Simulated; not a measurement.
```xyz
2
Lattice="2.4874 0.0000 0.0000 -1.2437 2.1541 0.0000 0.0000 0.0000 4.0633" Properties=species:S:1:pos:R:3 pbc="T T T"
Co    0.0000    1.4361    3.0074
Co    1.2437    0.7180    1.0559
```

Space group P-3m1; a cell that goes back to a database of computed crystals (as listed there, or changed since), not necessarily the ambient phase; computed pressure about 35 GPa in this cell; spin-polarised.

Method: Kohn-Sham DFT of a periodic cell, r2SCAN50, built-in PAW.

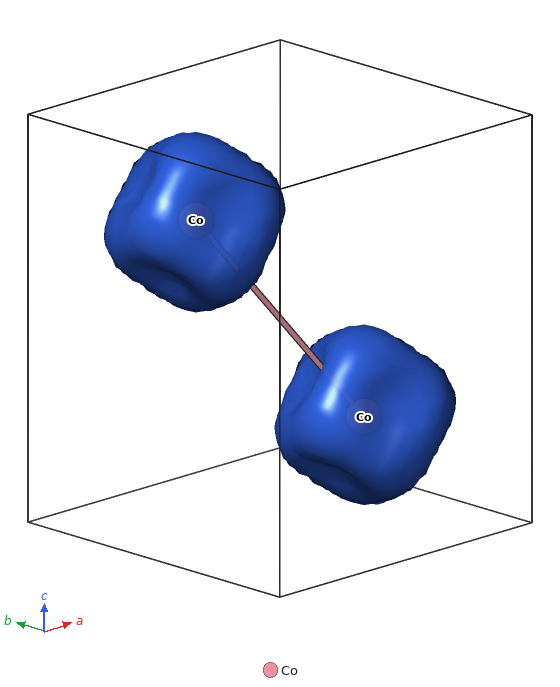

Co. Isosurface of the magnetisation density (up minus down) at +0.3 e/Å³ (blue), seen at an oblique angle. Sticks mark near contacts.

The density is the valence pseudo-density of a PAW calculation; it isn't the true density close to the nuclei.

Q: Where is the spin, and how is it ordered?

A: The largest spin moments sit on Co: +2.3 μB (×2) in one cell of 2 atoms: parallel main moments (a ferromagnetic arrangement) in this solution. The cell of the calculation (2 atoms) carries 4.1 μB of net spin moment.

Time and hardware: a run of the r2SCAN50 single point behind this (2 atoms in its input) took 2.8 min of wall time on 2 threads of Arm Neoverse V1, with a peak memory of 0.84 GiB. The host was shared, so the time is rough. The program was a development build.
